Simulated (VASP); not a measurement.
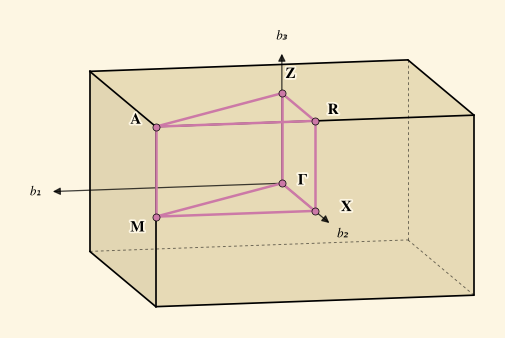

For ZrS, an entry of the Crystallography Open Database, as set up for an electronic-structure calculation: the figure shows the first Brillouin zone with its special points and a band path. The drawing is computed from the coordinates (standard cell, symmetry found to 0.002 Å).

Labels and path follow the convention of Hinuma et al. (2017), as computed by seekpath; the arrows show the directions of the reciprocal primitive vectors b₁, b₂, b₃.

What lattice type do the shape and the labels point to?

Answer. A primitive tetragonal lattice (tP; extended symbol tP1). The zone is a parallelepiped in its combinatorial type: 6 faces (6 with 4 edges), 12 edges, 8 vertices.

Write the standard path through the labelled points.

Answer. Γ–X–M–Γ–Z–R–A–Z | X–R | M–A

The PBE single point behind this (4 atoms in its input) needed 68 s on one MPI rank of Intel Xeon Platinum 8488C (Sapphire Rapids). Command: `mpirun -np 1 vasp_std > vasp.out`. The host was shared with other jobs.
